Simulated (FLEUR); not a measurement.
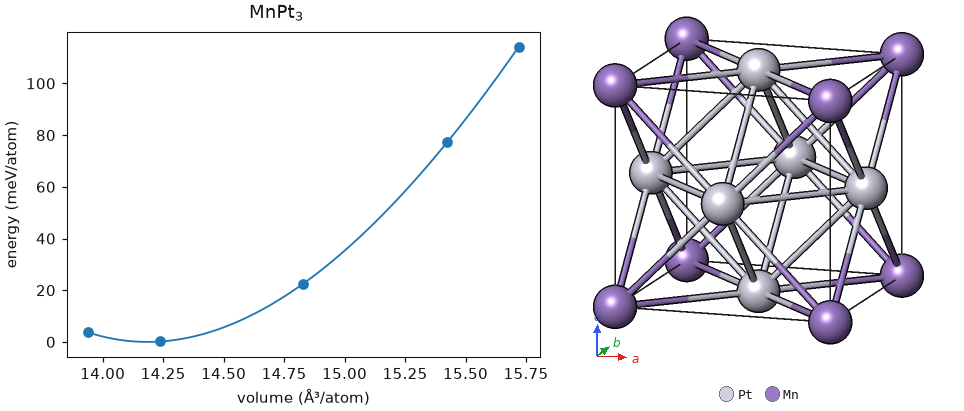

Method: all-electron LAPW DFT, collinear spins; energies at scaled volumes of the given cell, shape and fractions fixed, counted from the fit's minimum, third-order Birch-Murnaghan fit (FLEUR MaX-R8.1 (later development tree)). Level: LDA, collinear spin.

```csv
setting,value
k mesh,7×7×7
occupations,Fermi–Dirac
smearing width,0.05 eV
potentials,all electron
program settings,"basis FLAPW, kmax 4.19 1/bohr"
```

Cell as given: a = 3.900 Å, b = 3.900 Å, c = 3.900 Å, α = 90.00°, β = 90.00°, γ = 90.00°; 4 atoms.

Figure. Energy against volume for MnPt₃, space group Pm-3m (No. 221). The conventional cell is drawn beside the plot.

A third-order Birch–Murnaghan fit gives V0 = 14.19 Å³/atom, B0 = 269 GPa and B′ = 4.9. The energy is 4 meV/atom at volume 13.94 Å³/atom and 114 meV/atom at 15.72 Å³/atom; the lowest computed point is at volume 14.24 Å³/atom (0 meV/atom).

Keep in mind: spin-orbit coupling left out, heavy elements.
